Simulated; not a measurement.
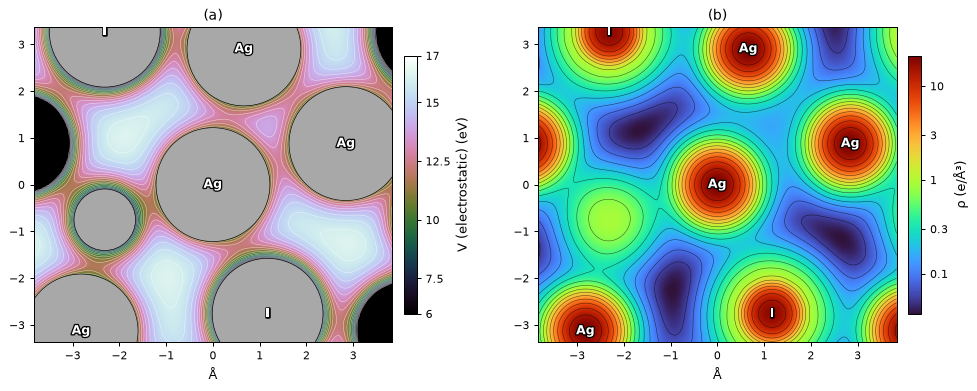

Ag₃SI. (a) electrostatic potential energy of an electron; (b) valence pseudo-density on the (001) plane of the conventional cell. Grey discs cover the atomic cores in the potential map.

Space group R3; not relaxed (largest force 0.6 eV/Å); computed pressure about 3 GPa in this cell.

These are results of an electronic-structure code, DFT PBEsol, scalar-relativistic, plane waves, PAW, not measurements.

In a PAW calculation such maps are meaningful between the atoms, not at the nuclei.

Question: What does the map show?

Answer:
- Atoms in the plane: Ag and I.
- Atoms just off the plane (S, 0.8 Å away) can leave unmarked features too.
- Ag–I (3.00 Å): ρ at the midpoint is about 0.24 e/Å³.
- Between the atoms the lowest density in this plane is 0.04 e/Å³.
- Outside the cores the potential energy rises away from the atoms and is highest about 2.0 Å from the nearest atoms; its zero is arbitrary.

Question: Does the calculation give a band gap?

Answer: It is gapped, with a Kohn–Sham gap of 0.38 eV on the k-point mesh, an upper bound to the gap of this method.

The PBEsol single point behind this (5 atoms in its input) took 21 s of wall time on one thread of AMD EPYC 9R45 (Zen 5), with a peak memory of 0.7 GiB. Launch command: `dft run input.yaml --threads 1 --pin off --max-ram 2048MiB --backend cpu --events-out ev --progress --plain --runs-dir out`. The host was shared with other jobs. The program was a development build.
